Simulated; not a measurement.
Consider Al.

Input

```
crystal:
  lattice:
    - [-1.6256386433, 1.6256386433, 1.6256386433]
    - [1.6256386433, -1.6256386433, 1.6256386433]
    - [1.6256386433, 1.6256386433, -1.6256386433]
  atoms:
    - { symbol: Al, position: [0.0, 0.0, 0.0] }
basis:
  ecutwfc: 500
kpoints:
  mp_grid: { grid: [18, 18, 18] }
hamiltonian:
  xc: r2scan
scf:
  occupations: { method: gaussian, width: 0.1 }
output:
  forces: true
  stress: true
  eigenvalues: true
  write_density: true
  write_potential: true
  elf: true
  volumetric_format: npy
```

Run with:

```sh
dft run input.yaml --threads 1 --pin off --max-ram 2560MiB --backend cpu --events-out ev --progress --plain --runs-dir out
```

Below, planes, directions and counts refer to the conventional cell (a = 3.25 Å, b = 3.25 Å, c = 3.25 Å, α = 90.00°, β = 90.00°, γ = 90.00°).

Space group Im-3m; a structure from a database of computed crystals, not necessarily the ambient phase; changed on purpose from its base cell (volume × 1.06); computed pressure about −4 GPa in this cell; computed without spin polarisation.

These are results of DFT r2SCAN, scalar-relativistic, plane waves, PAW, not measurements.

> Predict the valence pseudo-density and electron localisation function between the atoms.

Al–Al (2.82 Å): ρ at the midpoint is about 0.2 e/Å³; the ELF peaks at about 0.65 between the atoms.

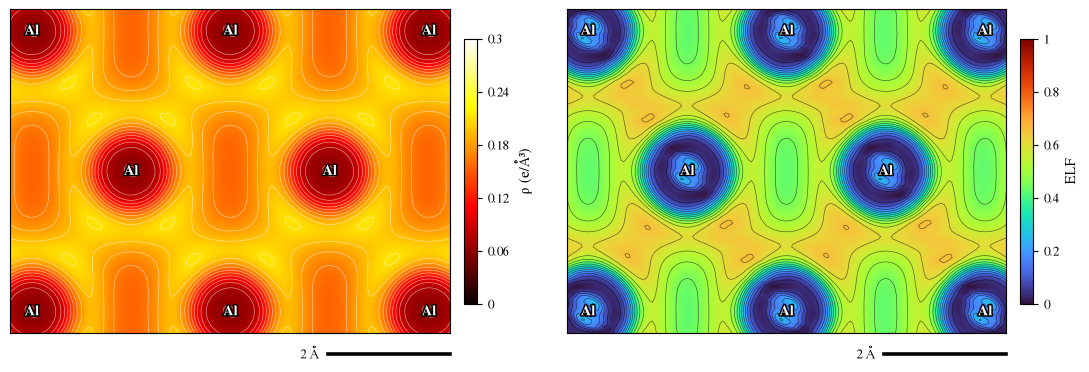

Computed valence pseudo-density and electron localisation function on the (011̄) plane of the conventional cell, in this order. 

In a PAW calculation such maps are meaningful between the atoms, not at the nuclei.

Timing: the r2SCAN single point behind this took 2.8 s of wall time on one thread of Intel Xeon Platinum 8488C (Sapphire Rapids), with a peak memory of 0.38 GiB. The host was shared, and the program was a development build.
